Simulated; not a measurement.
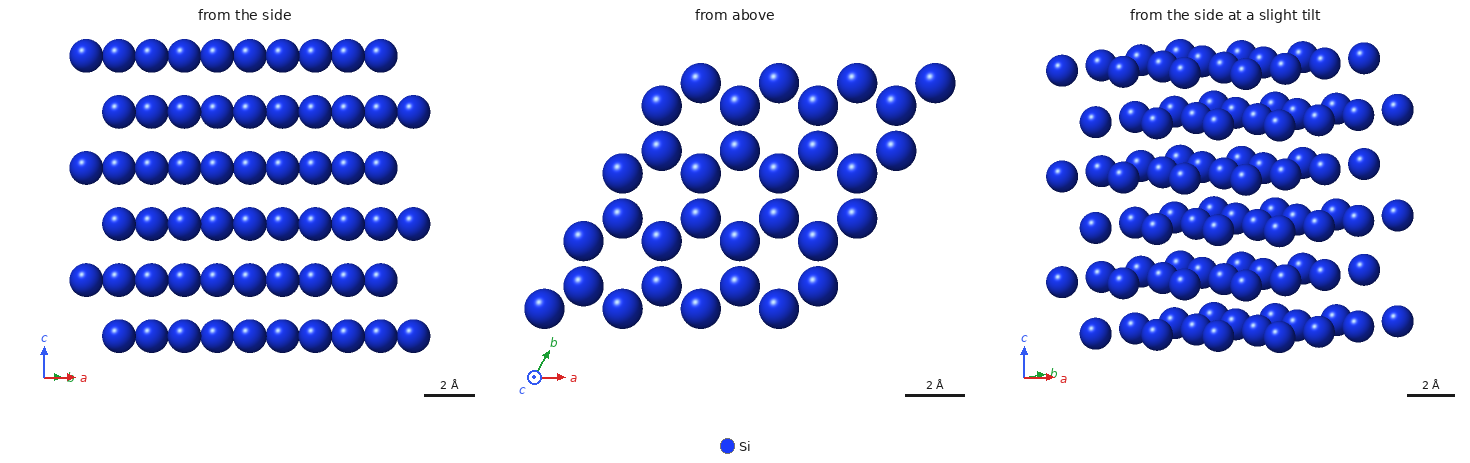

A spheres-only picture of a periodic slab, seen from the side, from above and from the side at a slight tilt. The surface normal points up in side views; the vacuum is left out. 4×4 cells are drawn in the plane, with atoms at the edges repeated.

The cell holds 6 Si.

**Give the thickness from the bottom atom to the top atom.**

About 11 Å from the lowest to the highest atom.

**Go down through the slab and list the planes.**

Six planes: Si / Si / Si / Si / Si / Si.

Origin of the cell: a structure listed in the Materials Project. The cell was then strained or its atoms displaced on purpose. It was run through an electronic-structure code as a DFT input.

Time and hardware: the LDA single point behind this took 55 s of wall time on 2 threads of Intel Xeon at 2.5 GHz (Skylake/Cascade Lake). Shared host; development build.
